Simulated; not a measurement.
## Run report: InW$_{15}$S$_{32}$, single-point calculation (part 2 of 3)

The same run, continued: InW$_{15}$S$_{32}$ (defect cell, 48 atoms in the cell); DFT PBE, scalar-relativistic, plane waves, PAW, spin-polarised; cutoff 420 eV, 2×1×1 k-mesh, Gaussian smearing of 0.05 eV, collinear spins. The structure derives from an entry of the Crystallography Open Database.

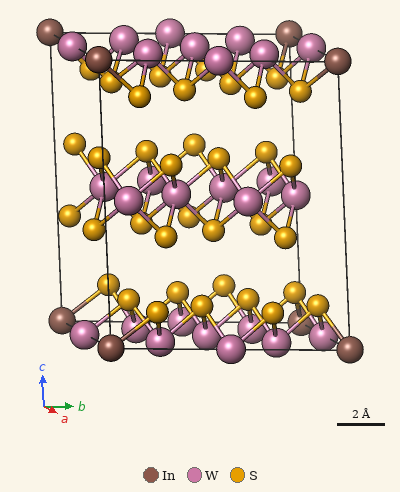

**Figure 1.** The input geometry (ball-and-stick view of the cell of the calculation, seen slightly off an axis). An atom can appear more than once, as a periodic image.

### Output, continued
```
  k-point 0 ↑: bands = ["-63.1100", "-62.9917", "-62.9833", "-62.9819", "-62.9756", "-62.9723", "-62.9709", "-62.9692", "-62.9669", "-62.9469", "-62.9371", "-62.8297", "-62.7716", "-62.7226", "-62.7138", "-27.4848", "-27.4789", "-27.4626", "-27.4623", "-27.4349", "-27.3904", "-27.3895", "-27.3736", "-27.3458", "-27.3282", "-27.3022", "-27.3009", "-27.3008", "-27.2928", "-27.2729", "-27.2716", "-27.2598", "-27.2589", "-27.2321", "-27.2301", "-27.2268", "-27.2249", "-27.2220", "-27.2191", "-27.2027",
      "-27.1999", "-27.1979", "-27.1972", "-27.1814", "-27.1625", "-27.1523", "-27.1391", "-27.1380", "-27.1185", "-27.1114", "-27.0993", "-27.0954", "-27.0647", "-27.0424", "-27.0194", "-26.9917", "-26.9889", "-26.9681", "-26.9191", "-26.8961", "-3.9964", "-3.7346", "-3.2188", "-3.1775", "-3.1705", "-3.0930", "-3.0173", "-2.9878", "-2.7993", "-2.7663", "-2.6175", "-2.4774", "-2.0738", "-2.0209", "-1.9747", "-1.7862", "-1.7775", "-1.7380", "-1.7332", "-1.7254",
      "-1.6897", "-1.6793", "-1.6566", "-1.6344", "-1.6099", "-1.5371", "-1.5057", "-1.4973", "-1.4878", "-1.4714", "-1.4365", "-1.4260", "-1.3225", "-1.2505", "-1.0129", "-0.7324", "-0.4209", "3.8541", "4.1737", "4.3350", "4.3437", "4.3463", "4.4931", "4.5183", "4.9445", "4.9760", "5.0179", "5.1356", "5.1428", "5.3445", "5.4102", "5.5704", "5.5890", "5.5936", "5.6377", "5.6454", "5.6537", "5.6574", "5.7230", "5.8065",
      "5.9607", "6.0313", "6.0726", "6.3355", "6.3816", "6.4366", "6.4459", "6.4519", "6.4578", "6.5275", "6.5880", "6.6244", "6.6680", "6.7456", "6.7584", "6.8040", "6.9587", "6.9994", "7.0805", "7.2637", "7.3016", "7.3339", "7.3785", "7.5169", "7.5192", "7.5222", "7.5331", "7.5404", "7.5789", "7.6177", "7.6279", "7.7333", "7.7739", "7.8505", "7.8911", "8.1078", "8.1090", "8.2614", "8.2659", "8.3179",
      "8.3279", "8.4300", "8.4536", "8.6261", "8.7010", "8.7321", "8.7558", "8.8142", "8.9409", "8.9533", "8.9680", "8.9716", "8.9778", "8.9850", "9.0216", "9.0337", "9.1096", "9.2327", "9.2524", "9.3565", "9.3610", "9.5094", "9.6346", "9.6639", "9.6930", "9.7077", "9.7090", "9.7440", "9.7868", "9.9463", "9.9765", "9.9797", "10.0315", "10.0357", "10.0479", "10.0804", "10.1097", "10.1381", "10.2111", "10.2366",
      "10.3238", "10.3333", "10.3450", "10.6904", "11.0536", "11.2879", "11.3096", "11.3857", "11.9181", "12.9259", "13.0189", "13.1135", "13.3336", "13.4835", "13.4956", "13.5146", "13.5846", "13.6458", "13.7672", "13.8461", "13.8528", "13.8769", "13.8844", "13.8852", "13.8859", "13.8899", "13.9615", "13.9717", "14.0180", "14.0242", "14.0712", "14.1289", "14.1390", "14.1505", "14.1837", "14.1993", "14.2830", "14.2855", "14.2970", "14.3079",
      "14.3302", "14.3339", "14.3591", "14.4013", "14.4462", "14.5087", "14.5277", "14.5626", "14.5871", "14.6107", "14.8878", "14.9584", "14.9879", "15.0233", "15.0753", "15.0862", "15.1711"]
  k-point 1 ↑: bands = ["-63.1100", "-62.9869", "-62.9821", "-62.9805", "-62.9794", "-62.9731", "-62.9729", "-62.9709", "-62.9661", "-62.9429", "-62.9411", "-62.8293", "-62.7720", "-62.7187", "-62.7177", "-27.4651", "-27.4342", "-27.4182", "-27.4139", "-27.3639", "-27.3636", "-27.3602", "-27.3596", "-27.3563", "-27.3388", "-27.3007", "-27.2942", "-27.2901", "-27.2694", "-27.2630", "-27.2570", "-27.2474", "-27.2458", "-27.2378", "-27.2375", "-27.2367", "-27.2333", "-27.2208", "-27.2207", "-27.2140",
      "-27.1916", "-27.1914", "-27.1877", "-27.1870", "-27.1822", "-27.1804", "-27.1736", "-27.1614", "-27.1556", "-27.1470", "-27.1157", "-27.1028", "-27.0907", "-27.0732", "-27.0238", "-27.0062", "-27.0059", "-27.0050", "-26.9352", "-26.9127", "-3.3265", "-3.2434", "-3.1921", "-3.1641", "-3.1578", "-3.1157", "-2.9757", "-2.9112", "-2.7873", "-2.4869", "-2.4382", "-2.4302", "-2.4211", "-2.3135", "-2.1378", "-2.1316", "-2.1273", "-2.0730", "-1.9732", "-1.8463",
      "-1.8292", "-1.7999", "-1.7611", "-1.7250", "-1.7190", "-1.5818", "-1.4810", "-1.4751", "-1.4511", "-1.4435", "-1.3589", "-1.3557", "-1.3283", "-1.1983", "-1.0335", "-0.7751", "-0.5791", "4.7113", "4.8121", "5.0631", "5.0876", "5.1416", "5.1690", "5.1752", "5.1904", "5.1992", "5.2234", "5.2562", "5.2864", "5.4122", "5.4356", "5.4441", "5.4643", "5.6068", "5.6760", "5.8208", "6.0376", "6.1242", "6.1940", "6.2206",
      "6.2498", "6.2761", "6.3128", "6.3329", "6.3724", "6.4857", "6.5550", "6.5608", "6.5809", "6.6058", "6.6173", "6.6565", "6.6598", "6.6807", "6.6886", "6.7238", "6.7586", "6.8468", "6.9310", "7.0453", "7.1055", "7.1257", "7.1625", "7.1790", "7.2147", "7.2911", "7.3421", "7.3733", "7.4133", "7.4435", "7.4847", "7.5793", "7.6199", "7.6599", "7.6858", "7.6967", "7.7021", "7.8017", "7.9402", "7.9704",
      "8.0222", "8.1178", "8.1708", "8.4597", "8.5880", "8.5948", "8.6233", "8.6355", "8.6372", "8.6377", "8.6463", "8.6507", "8.6906", "8.6923", "8.7319", "8.7587", "8.9850", "8.9995", "9.0803", "9.1673", "9.1893", "9.2142", "9.2774", "9.4696", "9.4988", "9.5159", "9.5416", "9.5656", "9.6035", "9.9616", "10.0004", "10.0045", "10.0095", "10.0117", "10.0665", "10.1020", "10.1859", "10.1938", "10.2466", "10.2981",
      "10.3358", "10.3849", "10.5125", "10.6149", "10.7586", "10.7654", "11.2895", "11.6011", "11.6222", "12.7150", "12.7936", "12.8481", "12.9023", "12.9984", "13.0688", "13.1067", "13.1176", "13.1592", "13.2706", "13.3205", "13.4270", "13.4438", "13.5796", "13.5992", "13.7090", "13.7490", "13.7698", "13.8235", "13.8724", "13.9295", "13.9502", "13.9761", "14.0012", "14.0124", "14.0390", "14.0851", "14.1368", "14.1968", "14.2122", "14.2345",
      "14.2587", "14.2719", "14.3309", "14.3572", "14.4115", "14.4797", "14.5940", "14.6631", "14.7363", "14.7711", "14.8531", "14.8930", "14.9765", "15.0266", "15.0908", "15.0960", "15.3354"]
  k-point 0 ↓: bands = ["-63.1100", "-62.9917", "-62.9833", "-62.9819", "-62.9756", "-62.9723", "-62.9709", "-62.9692", "-62.9669", "-62.9469", "-62.9371", "-62.8297", "-62.7716", "-62.7226", "-62.7138", "-27.4848", "-27.4789", "-27.4626", "-27.4623", "-27.4349", "-27.3904", "-27.3895", "-27.3736", "-27.3458", "-27.3282", "-27.3022", "-27.3009", "-27.3008", "-27.2928", "-27.2729", "-27.2716", "-27.2598", "-27.2589", "-27.2321", "-27.2301", "-27.2268", "-27.2249", "-27.2220", "-27.2191", "-27.2027",
      "-27.1999", "-27.1979", "-27.1972", "-27.1814", "-27.1625", "-27.1523", "-27.1391", "-27.1380", "-27.1185", "-27.1114", "-27.0993", "-27.0954", "-27.0647", "-27.0424", "-27.0194", "-26.9917", "-26.9889", "-26.9681", "-26.9191", "-26.8961", "-3.9964", "-3.7346", "-3.2188", "-3.1775", "-3.1705", "-3.0930", "-3.0173", "-2.9878", "-2.7993", "-2.7663", "-2.6175", "-2.4774", "-2.0738", "-2.0209", "-1.9747", "-1.7862", "-1.7775", "-1.7380", "-1.7332", "-1.7254",
      "-1.6897", "-1.6793", "-1.6566", "-1.6344", "-1.6099", "-1.5371", "-1.5057", "-1.4973", "-1.4878", "-1.4714", "-1.4365", "-1.4260", "-1.3225", "-1.2505", "-1.0129", "-0.7324", "-0.4209", "3.8541", "4.1737", "4.3350", "4.3437", "4.3463", "4.4931", "4.5183", "4.9445", "4.9760", "5.0179", "5.1356", "5.1428", "5.3445", "5.4102", "5.5704", "5.5890", "5.5936", "5.6377", "5.6454", "5.6537", "5.6574", "5.7230", "5.8065",
      "5.9607", "6.0313", "6.0726", "6.3355", "6.3816", "6.4366", "6.4459", "6.4519", "6.4578", "6.5275", "6.5880", "6.6244", "6.6680", "6.7456", "6.7584", "6.8040", "6.9587", "6.9994", "7.0805", "7.2637", "7.3016", "7.3339", "7.3785", "7.5169", "7.5192", "7.5222", "7.5331", "7.5404", "7.5789", "7.6177", "7.6279", "7.7333", "7.7739", "7.8505", "7.8911", "8.1078", "8.1090", "8.2614", "8.2659", "8.3179",
      "8.3279", "8.4300", "8.4536", "8.6261", "8.7010", "8.7321", "8.7558", "8.8142", "8.9409", "8.9533", "8.9680", "8.9716", "8.9778", "8.9850", "9.0216", "9.0337", "9.1096", "9.2327", "9.2524", "9.3565", "9.3610", "9.5094", "9.6346", "9.6639", "9.6930", "9.7077", "9.7090", "9.7440", "9.7868", "9.9463", "9.9765", "9.9797", "10.0315", "10.0357", "10.0479", "10.0804", "10.1097", "10.1381", "10.2111", "10.2366",
      "10.3238", "10.3333", "10.3450", "10.6904", "11.0536", "11.2879", "11.3096", "11.3857", "11.9181", "12.9259", "13.0189", "13.1135", "13.3336", "13.4835", "13.4956", "13.5146", "13.5846", "13.6458", "13.7672", "13.8461", "13.8528", "13.8769", "13.8844", "13.8852", "13.8859", "13.8899", "13.9615", "13.9717", "14.0180", "14.0242", "14.0712", "14.1289", "14.1390", "14.1505", "14.1837", "14.1993", "14.2830", "14.2855", "14.2970", "14.3079",
      "14.3302", "14.3339", "14.3591", "14.4013", "14.4462", "14.5087", "14.5277", "14.5626", "14.5871", "14.6107", "14.8878", "14.9584", "14.9879", "15.0233", "15.0753", "15.0862", "15.1711"]
  k-point 1 ↓: bands = ["-63.1100", "-62.9869", "-62.9821", "-62.9805", "-62.9794", "-62.9731", "-62.9729", "-62.9709", "-62.9661", "-62.9429", "-62.9411", "-62.8293", "-62.7720", "-62.7187", "-62.7177", "-27.4651", "-27.4342", "-27.4182", "-27.4139", "-27.3639", "-27.3636", "-27.3602", "-27.3596", "-27.3563", "-27.3388", "-27.3007", "-27.2942", "-27.2901", "-27.2694", "-27.2630", "-27.2570", "-27.2474", "-27.2458", "-27.2378", "-27.2375", "-27.2367", "-27.2333", "-27.2208", "-27.2207", "-27.2140",
      "-27.1916", "-27.1914", "-27.1877", "-27.1870", "-27.1822", "-27.1804", "-27.1736", "-27.1614", "-27.1556", "-27.1470", "-27.1157", "-27.1028", "-27.0907", "-27.0732", "-27.0238", "-27.0062", "-27.0059", "-27.0050", "-26.9352", "-26.9127", "-3.3265", "-3.2434", "-3.1921", "-3.1641", "-3.1578", "-3.1157", "-2.9757", "-2.9112", "-2.7873", "-2.4869", "-2.4382", "-2.4302", "-2.4211", "-2.3135", "-2.1378", "-2.1316", "-2.1273", "-2.0730", "-1.9732", "-1.8463",
      "-1.8292", "-1.7999", "-1.7611", "-1.7250", "-1.7190", "-1.5818", "-1.4810", "-1.4751", "-1.4511", "-1.4435", "-1.3589", "-1.3557", "-1.3283", "-1.1983", "-1.0335", "-0.7751", "-0.5791", "4.7113", "4.8121", "5.0631", "5.0876", "5.1416", "5.1690", "5.1752", "5.1904", "5.1992", "5.2234", "5.2562", "5.2864", "5.4122", "5.4356", "5.4441", "5.4643", "5.6068", "5.6760", "5.8208", "6.0376", "6.1242", "6.1940", "6.2206",
      "6.2498", "6.2761", "6.3128", "6.3329", "6.3724", "6.4857", "6.5550", "6.5608", "6.5809", "6.6058", "6.6173", "6.6565", "6.6598", "6.6807", "6.6886", "6.7238", "6.7586", "6.8468", "6.9310", "7.0453", "7.1055", "7.1257", "7.1625", "7.1790", "7.2147", "7.2911", "7.3421", "7.3733", "7.4133", "7.4435", "7.4847", "7.5793", "7.6199", "7.6599", "7.6858", "7.6967", "7.7021", "7.8017", "7.9402", "7.9704",
      "8.0222", "8.1178", "8.1708", "8.4597", "8.5880", "8.5948", "8.6233", "8.6355", "8.6372", "8.6377", "8.6463", "8.6507", "8.6906", "8.6923", "8.7319", "8.7587", "8.9850", "8.9995", "9.0803", "9.1673", "9.1893", "9.2142", "9.2774", "9.4696", "9.4988", "9.5159", "9.5416", "9.5656", "9.6035", "9.9616", "10.0004", "10.0045", "10.0095", "10.0117", "10.0665", "10.1020", "10.1859", "10.1938", "10.2466", "10.2981",
      "10.3358", "10.3849", "10.5125", "10.6149", "10.7586", "10.7654", "11.2895", "11.6011", "11.6222", "12.7150", "12.7936", "12.8481", "12.9023", "12.9984", "13.0688", "13.1067", "13.1176", "13.1592", "13.2706", "13.3205", "13.4270", "13.4438", "13.5796", "13.5992", "13.7090", "13.7490", "13.7698", "13.8235", "13.8724", "13.9295", "13.9502", "13.9761", "14.0012", "14.0124", "14.0390", "14.0851", "14.1368", "14.1968", "14.2122", "14.2345",
      "14.2587", "14.2719", "14.3309", "14.3572", "14.4115", "14.4797", "14.5940", "14.6631", "14.7363", "14.7711", "14.8531", "14.8930", "14.9765", "15.0266", "15.0908", "15.0960", "15.3354"]
--- Löwdin populations: 48 sites ---
  site symbol       q [e]    m [muB]
     0     In     12.7983     0.0000
     1      W     13.3969     0.0000
     2      W     13.4914     0.0000
     3      W     13.5304    -0.0000
     4      W     13.4915     0.0000
     5      W     13.5298    -0.0000
     6      W     13.5572    -0.0000
     7      W     13.5323     0.0000
     8      W     13.5543    -0.0000
     9      W     13.5311     0.0000
    10      W     13.5221    -0.0000
    11      W     13.5316    -0.0000
    12      W     13.5218    -0.0000
    13      W     13.5330    -0.0000
    14      W     13.5298     0.0000
    15      W     13.5307     0.0000
    16      S      6.1029    -0.0000
    17      S      6.1020    -0.0000
    18      S      6.1075    -0.0000
    19      S      6.1301    -0.0000
    20      S      6.1070    -0.0000
    21      S      6.1656     0.0000
    22      S      6.1103    -0.0000
    23      S      6.0930    -0.0000
    24      S      6.1106    -0.0000
    25      S      6.0924    -0.0000
    26      S      6.1042    -0.0000
    27      S      6.0998    -0.0000
    28      S      6.1051    -0.0000
    29      S      6.0743    -0.0000
    30      S      6.1607     0.0000
    31      S      6.1604     0.0000
    32      S      6.1092    -0.0000
    33      S      6.1098    -0.0000
    34      S      6.1162    -0.0000
    35      S      6.1312    -0.0000
    36      S      6.1075    -0.0000
    37      S      6.1725     0.0000
    38      S      6.1140    -0.0000
    39      S      6.0960    -0.0000
    40      S      6.1123    -0.0000
    41      S      6.0961    -0.0000
    42      S      6.1053     0.0000
    43      S      6.1030    -0.0000
    44      S      6.0997    -0.0000
    45      S      6.0769    -0.0000
    46      S      6.1675     0.0000
    47      S      6.1667     0.0000
  spilling = 0.008935 (of n_electrons = 415.000000)
--- Bader charges: 48 sites ---
  site symbol  charge [e]  shift [e]    m [muB]
     0     In      1.2518     0.0036     0.0000
     1      W      1.4618     0.0046     0.0000
     2      W      1.4075     0.0051     0.0000
     3      W      1.3728     0.0050     0.0000
     4      W      1.4070     0.0051     0.0000
     5      W      1.3737     0.0050     0.0000
     6      W      1.3720     0.0053     0.0000
     7      W      1.3718     0.0050     0.0000
     8      W      1.3502     0.0050     0.0000
     9      W      1.3725     0.0050     0.0000
    10      W      1.3544     0.0049     0.0000
    11      W      1.3722     0.0050     0.0000
    12      W      1.3547     0.0049     0.0000
    13      W      1.3702     0.0050     0.0000
    14      W      1.3733     0.0050     0.0000
    15      W      1.3724     0.0050     0.0000
    16      S     -0.6768     0.0025     0.0000
    17      S     -0.6768     0.0025     0.0000
    18      S     -0.6810     0.0025     0.0000
    19      S     -0.7036     0.0022     0.0000
    20      S     -0.6803     0.0025     0.0000
    21      S     -0.7019     0.0023     0.0000
    22      S     -0.6836     0.0025     0.0000
    23      S     -0.6768     0.0026     0.0000
    24      S     -0.6826     0.0025     0.0000
    25      S     -0.6769     0.0026     0.0000
    26      S     -0.6788     0.0025     0.0000
    27      S     -0.6867     0.0026     0.0000
    28      S     -0.6788     0.0025     0.0000
    29      S     -0.6654     0.0027     0.0000
    30      S     -0.7030     0.0022     0.0000
    31      S     -0.7036     0.0023     0.0000
    32      S     -0.6806     0.0025     0.0000
    33      S     -0.6802     0.0025     0.0000
    34      S     -0.6856     0.0025     0.0000
    35      S     -0.7048     0.0022     0.0000
    36      S     -0.6801     0.0025     0.0000
    37      S     -0.7062     0.0023     0.0000
    38      S     -0.6847     0.0025     0.0000
    39      S     -0.6776     0.0026     0.0000
    40      S     -0.6842     0.0025     0.0000
    41      S     -0.6774     0.0025     0.0000
    42      S     -0.6782     0.0025     0.0000
    43      S     -0.6883     0.0026     0.0000
    44      S     -0.6758     0.0025     0.0000
    45      S     -0.6654     0.0026     0.0000
    46      S     -0.7074     0.0022     0.0000
    47      S     -0.7054     0.0022     0.0000
  estimated error of the sums over rays = 7.1e-4 e
```

Cost: the run behind this (48 atoms in its input) took 2.3 min on 4 threads of Intel Xeon 6975P-C (Granite Rapids), with a peak memory of 3.6 GiB. Launch command: `dft run input.yaml --threads 4 --pin off --max-ram 10240MiB --backend cpu --events-out ev --progress --plain --runs-dir out`. The host was shared, so the time is rough. The program was a development build.
